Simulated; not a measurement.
# B5W2 (R-3m): relaxation of the atoms with PBE

Aim: the relaxation of the atoms of B5W2 with PBE.

All numbers are computed with an electronic-structure code; they aren't measurements. Logs are shortened: lines on timing, memory, paths and dates and some standing lists are left out, and cuts for length are marked.

### 1 The cell of the first run

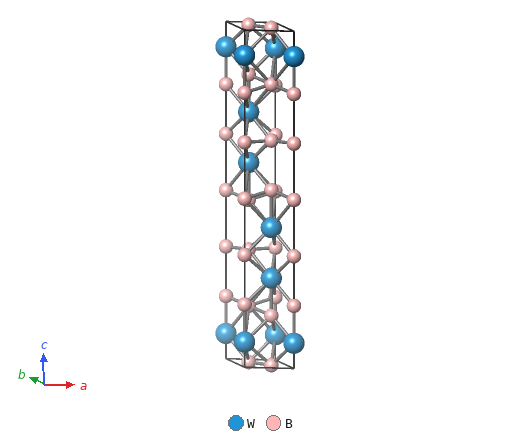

The structure, seen slightly off an axis (tungsten blue, boron pink).

### 2 Relaxation of the atoms, PBE (strained by -1 %)

input.yaml reads:

```yaml
crystal:
  lattice:
    - [1.5055, 0.8692008303, 6.9069]
    - [-1.5055, 0.8692008303, 6.9069]
    - [0.0, -1.7384016605, 6.9069]
  atoms:
    - { symbol: W, position: [0.925, 0.925, 0.925] }
    - { symbol: W, position: [0.075, 0.075, 0.075] }
    - { symbol: B, position: [0.5, 0.5, 0.5] }
    - { symbol: B, position: [0.667, 0.667, 0.667] }
    - { symbol: B, position: [0.333, 0.333, 0.333] }
    - { symbol: B, position: [0.814, 0.814, 0.814] }
    - { symbol: B, position: [0.186, 0.186, 0.186] }
hamiltonian:
  xc: pbe
  pseudopotentials: { kind: paw }
kpoints:
  mp_grid: { grid: [7, 7, 7] }
scf:
  occupations: { method: fermi_dirac, width: 0.05 }
output:
  forces: true
  stress: true
  eigenvalues: true
relax:
  f_tol: 0.01
  max_steps: 40
```

Potentials or basis: built-in PAW.

Started as:

```console
$ dft run input.yaml --threads 4 --pin off --max-ram 11264MiB --backend cpu --events-out ev --progress --plain --runs-dir out
```

Standard output:

```text
Warning: output.stress: scf.convergence.dr2_threshold = 1e-7 eV (the SCF's general default) is looser than the 7e-10 eV advised for a printed stress (1e-10 eV for each atom of the cell: 7). What an SCF threshold leaves in a stress goes as its square root, and in the free energy as the threshold itself, and one threshold admits the most on a small cell: of the crystals measured, under no hybrid functional and no lock of the moments, on runs that ended without the residual-converged pass, on stresses that held no estimate of that error, the worst erred by over 100 MPa in a component at 1e-7 eV an atom and by under 5 at 1e-10. Every solve of this run answers to scf.convergence.dr2_threshold, and the tensor of one is reported: a single SCF on the reported geometry and on this run's grids (its basis.xc_grid and basis.ecutrho_ratio typed), with scf.convergence.dr2_threshold at 7e-10 eV or tighter, prints it and tightens no other solve. Else set scf.convergence.dr2_threshold to 7e-10 eV or tighter. The threshold is an SCF's pass mark: one that does not reach it within its budget of iterations ends unconverged, or closes short of it on a stop that the run arms, and scf.convergence.dr2_threshold's page says what that costs each kind of run
Warning: RAYON_NUM_THREADS=4 ignored (pool sized by the plan → 4); use --threads N
basis.fft_grid_basis auto: the FFT boxes are laid along the combinations [[1, 0, -1], [0, 1, -1], [0, 0, 1]] of the cell's own vectors, 3.011, 3.011 and 7.122 Å long. The dense box has 24×24×48 points. Along the cell's own vectors, as sized, it would have 48×48×48, 4.00 times as many. Of the 12 symmetry operations that the crystal satisfies within crystal.symmetry.tolerance (time reversal apart; of a slab, those that keep its plane) the dense box along the cell's own vectors carries 12, and the one as laid loses 8 of those. basis.fft_grid_basis: typed keeps the cell's own vectors: state it where this run's energies or levels are differenced outside the engine with another run's, or held beside a run that keeps those vectors.
Engine: dft, aarch64-unknown-linux-gnu
Pseudopotentials: kind: paw
Pseudopotential: W, paw, valence charge 14, recommended cutoff 420 eV (normal), W.paw
Pseudopotential: B, paw, valence charge 3, recommended cutoff 420 eV (normal), B.paw
Functional definition: PBE
  parameter kappa = 0.804
  parameter beta = 0.06672455060314922
  exchange = pbe_x(kappa = kappa, mu = beta*pi^2/3)
  correlation = pbe_c(beta = beta)
Crystal: 7 atoms, lattice volume = 54.229 Å³
Basis set: ecut = 420 eV, 1019 PW (Γ), FFT grids on a1−a3, a2−a3, a3, exchange–correlation on 48×48×96 points (8 copies of the dense FFT grid, shifted against one another)
Bands: 29, of which v1, the nominal top of the filled ones, is band 22 counted from 1 (21 counted from 0)
Symmetry: 12 space group operations
Space group: R-3m (ITA 166), of the structure as read, at distance tolerance 3.8e-5 Å
k-points: 44 of 343
Non-local potential: W, projectors of the file, l = 0: 3, l = 1: 2, l = 2: 2, l = 3: 1
Non-local potential: B, projectors of the file, l = 0: 2, l = 1: 2, l = 2: 1
PAW form: soft (Blöchl's): semilocal exchange-correlation on the pseudo side does not see the compensation charge
PAW one-centre angular grid: W, 590 points (default); XC on 64 Gauss nodes
PAW one-centre angular grid: B, 110 points (default); XC on 64 Gauss nodes
Initial density: superposition of atomic densities (neutral atoms: chi_scale 0, normalization atom), corrected by the library's trained network
Initial wavefunctions: pseudopotential atomic-orbital guess
Functional: x = pbe(κ = 0.804, μ = 0.2195149727645171), c = pbe(β = 0.06672455060314922)
SCF iter   1: F=—  HF=-21547.030790 eV  |F-HF|=—  |Δ(HF+E_count)|=         —  Δρ=6.00e-3  dr2=1.39e-2  ethr=1.77e-3  ⟨swp⟩=5.9  Hψ=5839  notcnv=0  defer=1
preconditioner: auto → Kerker (q_TF=auto, 2.625 Å⁻¹)  [metal: Δε(μ)=0.014 eV  Ē_g=10.066 eV  σ=0.050 eV  W_gap=0.07  n_scr=16 (ndim 8)  ℏωp=26.2 eV  f_vac=0.000  D(μ)=1.76/eV (n_scr^D=4)]
SCF iter   2: F=—  HF=-21547.030442 eV  |F-HF|=—  |Δ(HF+E_count)|=   3.48e-4  Δρ=3.54e-3  dr2=4.97e-3  ethr=3.24e-5  ⟨swp⟩=1.2  Hψ=1638  notcnv=0  defer=5
SCF iter   3: F=—  HF=-21547.030173 eV  |F-HF|=—  |Δ(HF+E_count)|=   2.69e-4  Δρ=3.17e-4  dr2=5.28e-5  ethr=1.16e-5  ⟨swp⟩=2.3  Hψ=1761  notcnv=0  defer=5
SCF iter   4: F=—  HF=-21547.030165 eV  |F-HF|=—  |Δ(HF+E_count)|=   7.98e-6  Δρ=6.87e-5  dr2=1.84e-6  ethr=1.23e-7  ⟨swp⟩=2.0  Hψ=1807  notcnv=0  defer=5
iter 5 did not close the SCF: its close was put off for the readings that it lacked (scf_convergence_deferred on its scf_iter line)
SCF iter   5: F=-21547.030165 eV  HF=-21547.030165 eV  |F-HF|=5.40e-8  |Δ(HF+E_count)|=   1.23e-7  Δρ=1.17e-5  dr2=9.03e-8  ethr=4.29e-9  ⟨swp⟩=2.5  Hψ=2146  notcnv=0  defer=5
SCF iter   6: F=-21547.030165 eV  HF=-21547.030165 eV  |F-HF|=2.73e-9  |Δ(HF+E_count)|=   8.17e-9  Δρ=1.50e-6  dr2=3.26e-9  ethr=2.10e-10  ⟨swp⟩=5.0  Hψ=4238  notcnv=0
SCF 1 converged in 6 iterations: F = -21547.030165 eV  dr2 = 3.26e-9
relax step   1: F+E_penalty+E_count = -21547.03016543 eV  Δ(F+E_penalty+E_count) = +0.000e0 eV  max|allowed force component| = 4.822e-1 eV/Å  Δτ_max = 0.0000 Å  (6 SCF iters, dr2 threshold 2.50e-6 eV, accepted)
Initial density: handed on by an earlier stage of this run
Initial wavefunctions: those handed on with the density
iter 1 solved again at ethr=3.87e-5 eV; its pass at ethr=3.10e-3 eV (dr2=1.67e-2 eV) is discarded
SCF iter   1: F=—  HF=-21547.057682 eV  |F-HF|=—  |Δ(HF+E_count)|=         —  Δρ=2.92e-3  dr2=1.64e-2  ethr=3.87e-5  ⟨swp⟩=1.0  Hψ=3839  notcnv=0  defer=47
preconditioner: auto → Kerker (q_TF=auto, 2.625 Å⁻¹)  [metal: Δε(μ)=0.035 eV  Ē_g=10.094 eV  σ=0.050 eV  W_gap=0.17  n_scr=16 (ndim 8)  ℏωp=26.2 eV  f_vac=0.000  D(μ)=1.85/eV (n_scr^D=16)]
[... 18 lines left out ...]
SCF 3 converged in 6 iterations: F = -21547.061654 eV  dr2 = 3.08e-10
relax step   3: F+E_penalty+E_count = -21547.06165358 eV  Δ(F+E_penalty+E_count) = -6.535e-3 eV  max|allowed force component| = 1.263e-2 eV/Å  Δτ_max = 0.0194 Å  (6 SCF iters, dr2 threshold 3.75e-6 eV, accepted)
SCF iter   1: F=—  HF=-21547.061694 eV  |F-HF|=—  |Δ(HF+E_count)|=         —  Δρ=1.55e-4  dr2=2.64e-5  ethr=4.75e-7  ⟨swp⟩=2.0  Hψ=2550  notcnv=0
preconditioner: auto → Kerker (q_TF=auto, 2.625 Å⁻¹)  [metal: Δε(μ)=0.060 eV  Ē_g=10.103 eV  σ=0.050 eV  W_gap=0.28  n_scr=16 (ndim 8)  ℏωp=26.2 eV  f_vac=0.000  D(μ)=1.82/eV (n_scr^D=10)]
SCF iter   2: F=—  HF=-21547.061674 eV  |F-HF|=—  |Δ(HF+E_count)|=   1.97e-5  Δρ=9.36e-5  dr2=1.07e-5  ethr=6.13e-8  ⟨swp⟩=1.0  Hψ=1628  notcnv=0
SCF iter   3: F=—  HF=-21547.061672 eV  |F-HF|=—  |Δ(HF+E_count)|=   2.22e-6  Δρ=8.70e-6  dr2=1.00e-7  ethr=2.49e-8  ⟨swp⟩=2.0  Hψ=1630  notcnv=0
iter 4 did not close the SCF: its close was put off for the readings that it lacked (scf_convergence_deferred on its scf_iter line)
SCF iter   4: F=-21547.061672 eV  HF=-21547.061672 eV  |F-HF|=2.22e-9  |Δ(HF+E_count)|=   1.09e-8  Δρ=1.81e-6  dr2=2.97e-9  ethr=2.33e-10  ⟨swp⟩=2.0  Hψ=1687  notcnv=0
iter 5 did not close the SCF: its close was put off for the readings that it lacked (scf_convergence_deferred on its scf_iter line)
SCF iter   5: F=-21547.061672 eV  HF=-21547.061672 eV  |F-HF|=6.55e-11  |Δ(HF+E_count)|=  4.55e-10  Δρ=2.47e-7  dr2=6.22e-11  ethr=6.90e-12  ⟨swp⟩=2.2  Hψ=1852  notcnv=0
SCF iter   6: F=-21547.061672 eV  HF=-21547.061672 eV  |F-HF|=7.28e-12  |Δ(HF+E_count)|=  7.28e-12  Δρ=5.72e-8  dr2=1.86e-12  ethr=1.00e-12  ⟨swp⟩=3.3  Hψ=3140  notcnv=0
SCF 4 converged in 6 iterations: F = -21547.061672 eV  dr2 = 1.86e-12
relax step   4: F+E_penalty+E_count = -21547.06167180 eV  Δ(F+E_penalty+E_count) = -1.821e-5 eV  max|allowed force component| = 1.351e-3 eV/Å  Δτ_max = 0.0011 Å  (6 SCF iters, accepted)
SCF converged after 6 iterations
Free energy (F): -21547.061672 eV
Harris-Foulkes:  -21547.061672 eV  (|F-HF|=7.28e-12)
Internal energy: -21547.047175 eV  (E = F + TS)
E sigma→0 (E₀):  -21547.054423 eV
Entropy (-TS):   -0.014497 eV (-2.071 meV/atom)
Fermi energy:    21.891132 eV
--- Per-component energies (eV) ---
  E_band       = -29.232109
  E_kinetic    = 1183.380766
  E_local      = -1328.922165  (includes V_loc(G=0)·N_el)
  E_nonlocal   = 57.478420
  E_hartree    = 504.967024
  E_xc         = -707.054815
  E_vxc        = -684.970288  (∫ρ·V_xc dr)
  E_paw        = -17520.067592  (= ΣΔE_a)
  E_vpaw       = -266.132749  (= ΣTr[D̂ρ^β])
  E_aug_tail   = -0.000143  (compensation charges beyond the density's cutoff)
  E_ewald      = -3736.828670
  E_smearing   = -0.014497  (= −TS)
  E_closure    = 0.000000  (closes the sum)
  Σ components = -21547.061672   (vs F -21547.061672, Δ=0.00e0)
--- Forces (eV/Å), atoms counted from 1 ---
  atom   1  W      0.00000000    -0.00000000    -0.00023514
  atom   2  W      0.00000000     0.00000000     0.00023514
  atom   3  B      0.00000000     0.00000000     0.00000000
  atom   4  B      0.00000000    -0.00000000    -0.00135133
  atom   5  B      0.00000000     0.00000000     0.00135133
  atom   6  B      0.00000000     0.00000000     0.00069129
  atom   7  B      0.00000000    -0.00000000    -0.00069129
  max |Σ_I F_I| component: 1.97e-31 eV/Å
--- Stress (GPa, compression-positive) ---
       31.783171       0.000000      -0.000000
        0.000000      31.783171       0.000000
       -0.000000       0.000000      33.000524
  P = ⅓ Tr σ = 32.1890 GPa (321.890 kbar)
--- Band table (eV; the first three rows and the last of 44) ---
  k-point 0: bands = ["-53.0270", "-53.0213", "-17.7412", "-17.5530", "-17.0980", "-17.0980", "-17.0857", "-17.0857", "3.7151", "7.2569", "9.9471", "14.8413", "15.5531", "16.5420", "16.5420", "16.9432", "16.9432", "18.0298", "18.0298", "19.5855", "19.5855", "19.8691", "21.1297", "21.1297", "22.5738", "22.5738", "24.0475", "24.5517", "24.5517"]
  k-point 1: bands = ["-53.0200", "-53.0143", "-17.7176", "-17.5355", "-17.2150", "-17.1998", "-17.1249", "-17.1122", "4.0841", "7.4853", "10.5777", "14.2749", "15.1256", "15.1710", "15.5453", "15.7861", "16.5835", "17.5550", "18.9333", "19.0968", "20.0951", "20.4429", "21.7148", "21.8111", "23.0215", "23.5409", "24.0122", "24.8574", "25.2484"]
  k-point 2: bands = ["-53.0041", "-52.9985", "-17.6641", "-17.4962", "-17.4701", "-17.4492", "-17.1845", "-17.1711", "5.1126", "8.1467", "11.4708", "12.0732", "13.4898", "13.7091", "15.1812", "15.7751", "15.8541", "16.5650", "17.7928", "20.3975", "20.5349", "21.5112", "22.5463", "23.2368", "23.2477", "24.4476", "24.8502", "25.7341", "26.1504"]
  k-point 43: bands = ["-53.0198", "-53.0145", "-17.6919", "-17.5623", "-17.2158", "-17.1989", "-17.1265", "-17.1106", "4.2935", "6.8270", "12.2453", "12.7505", "14.4010", "15.1253", "15.7229", "16.5252", "16.7851", "17.9803", "18.3498", "19.4590", "20.5944", "20.6315", "21.1790", "21.3648", "22.4337", "22.7727", "24.5231", "25.2014", "25.8904"]
--- Relaxed structure (4 steps of the walk, 4 accepted, 0 SCFs on fresh bases) ---
  F+E_penalty+E_count = -21547.06167180 eV   max|allowed force component| = 1.351e-3 eV/Å
  atoms:
    - { symbol: W, position: [0.9239270947035836, 0.9239270947035836, 0.9239270947035834] }
    - { symbol: W, position: [0.07607290529641675, 0.07607290529641675, 0.07607290529641673] }
    - { symbol: B, position: [0.5000000000000001, 0.5000000000000001, 0.5] }
    - { symbol: B, position: [0.6688298990782967, 0.6688298990782967, 0.6688298990782966] }
    - { symbol: B, position: [0.3311701009217035, 0.3311701009217035, 0.3311701009217035] }
    - { symbol: B, position: [0.8146205862811307, 0.8146205862811307, 0.8146205862811307] }
    - { symbol: B, position: [0.18537941371886946, 0.18537941371886946, 0.18537941371886943] }
```

Run time: 4.2 s. Hardware: 4 threads of Arm Neoverse V2, shared host; peak memory 0.4 GiB.

Results:

- Free energy: -21547.0617 eV
- Energy gained by relaxing: 4.5 meV/atom
- Ionic steps: 4
- Pressure after relaxing: 32.2 GPa
- Band gap on the k mesh: none (metal or under the smearing width)

Step by step:
```csv
step,energy change (eV),largest force (eV/Å)
1,0.0000,0.4822
2,-0.0250,0.2448
3,-0.0315,0.0126
4,-0.0315,0.0014
```

Final structure:
```
W B
1.0
     1.50550    0.86920    6.90690
    -1.50550    0.86920    6.90690
     0.00000   -1.73840    6.90690
W B
2 5
Cartesian
  0.0000 0.0000 19.1444
  0.0000 0.0000 1.5763
  0.0000 0.0000 10.3604
  0.0000 0.0000 13.8586
  0.0000 0.0000 6.8621
  0.0000 0.0000 16.8795
  0.0000 0.0000 3.8412
```

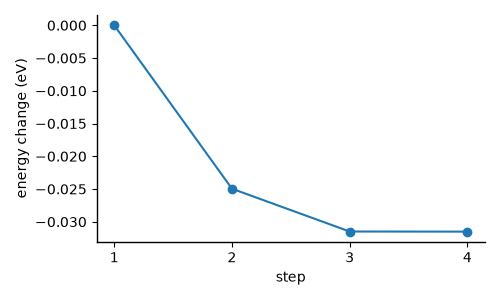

Energy along the run.

Caveat: the thresholds are loose for stress. Spin-orbit coupling is left out, which matters for the levels of W.
